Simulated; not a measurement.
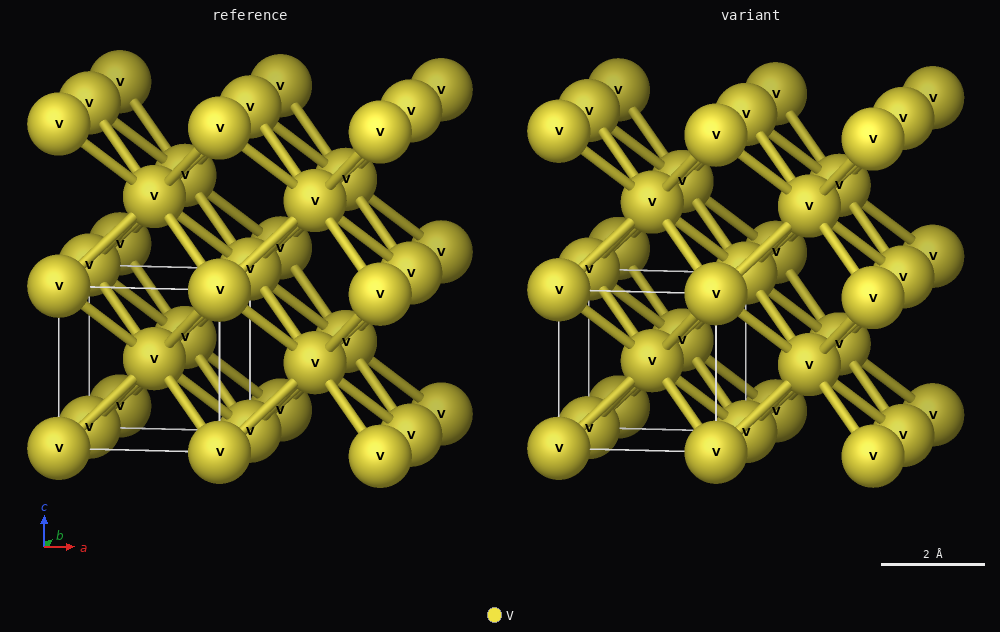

Left: a symmetric starting cell of V (made from another compound by putting V in place of Ti). Right: the same structure after one change, at the same scale. A ball-and-stick model of the conventional cell (2 times the calculation's cell), repeated 2 × 2 × 2 with one cell outlined, seen slightly off an axis. Lengths and directions refer to the drawn axes.

Method: DFT PBEsol, scalar-relativistic, plane waves, PAW. Set-up: plane-wave cutoff 420 eV; k-point mesh 18 × 18 × 18; occupations gaussian; smearing width 0.1 eV; no spin polarisation.

**What distinguishes the right structure from the left one?**

All lengths are scaled by −2.2 % (volume −6.5 %), the atoms keeping their fractional coordinates. No relaxation follows. The starting cell wasn't computed here and needn't be at equilibrium, so the pressure needn't be due to the change alone.

**And its effect?**

Among the bonded contacts that change: V–V 2.768 → 2.706 Å. The space group stays Im-3m (No. 229). The pressure is −23.6 GPa (not all of it need come from the change, since the unchanged cell can be under pressure at this level too). All forces vanish by symmetry.

The PBEsol single point behind this took 7.9 s (wall time) on one thread (processor not recorded). Command: `dft run input.yaml --threads 1 --pin off --max-ram 1331MiB --backend cpu --events-out ev --progress --plain --runs-dir out`. The program was a development build.
